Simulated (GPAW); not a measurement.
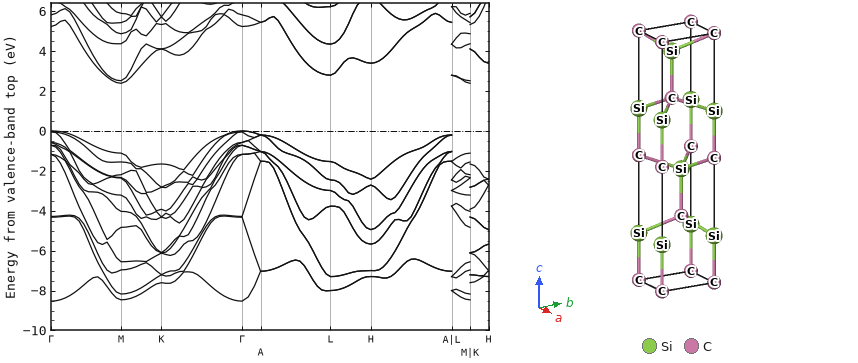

Band structure, beside the structure. Energies are counted from the top of the valence band.

Calculation on SiC, space group P6_3mc (No. 186), 8 atoms in the cell; a = 3.076 Å, c = 10.071 Å (hexagonal axes).

Method: optB88-vdW, GPAW PAW data sets (gpaw-data 1.2.1), no spin polarisation, no spin-orbit coupling, 6×6×2 k mesh, 800 eV cutoff, Fermi-Dirac smearing of 0.05 eV (GPAW 26.7.0).

**Is there a gap? Give its size, its kind and where the band edges lie.**

The bands leave a gap. The gap along this path is 2.39 eV and indirect, from the valence-band top at Γ to the conduction-band bottom at M; the smallest direct gap is 3.50 eV, at M.

**What are the direct gaps at H, A and K?**

The direct gaps are 5.81 eV at H, 5.65 eV at A and 5.77 eV at K.

The k mesh is coarse. The PAW data sets were made with another functional. LDA, GGA and most meta-GGA functionals understate gaps. The cell is a database's computed one.

The optB88-vdW band structure behind this (8 atoms in its input) took 3 min of wall time on one thread of Intel Xeon Platinum 8375C (Ice Lake). The host was shared with other jobs, which can slow a run.
